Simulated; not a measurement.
System: SnS (space group Fm-3m).

How it was computed, with an electronic-structure code: all-electron LAPW DFT, no spin polarisation; energies at scaled volumes of the given cell, shape and fractions fixed, counted from the fit's minimum, third-order Birch-Murnaghan fit. All runs: no spin polarisation.

k mesh 8×8×8; occupations Fermi–Dirac; smearing width 0.05 eV; potentials all electron LAPW, scalar relativistic.

What does the calculation give for the energy against volume, with one curve for each functional? The cases: PBEsol; LDA.

The fitted equilibrium volumes, smallest first, are LDA 23.024, PBEsol 23.634 Å³/atom. The fitted bulk moduli, smallest first, are PBEsol 61.3, LDA 65.6 GPa.

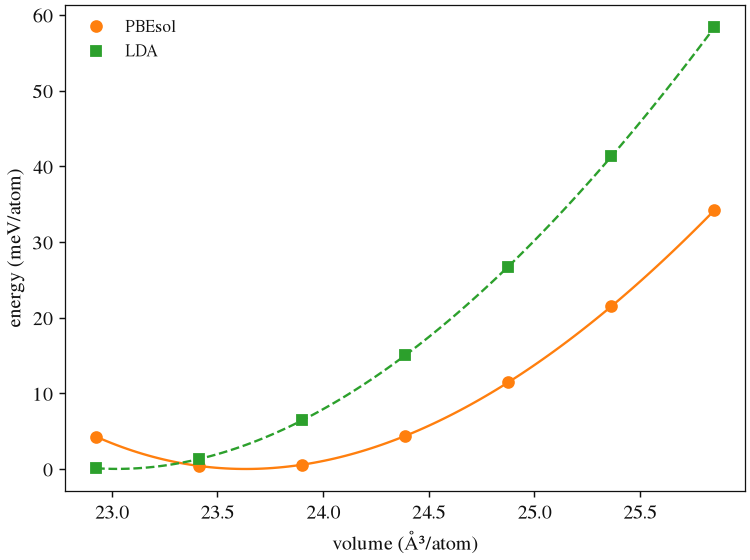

Cost: of two timed runs behind this (inputs of 2 atoms), the shorter took 34 s of wall time and the longer 35 s, on one thread of Arm Neoverse V1. The hosts were shared, so the times are rough. The program was a development build.
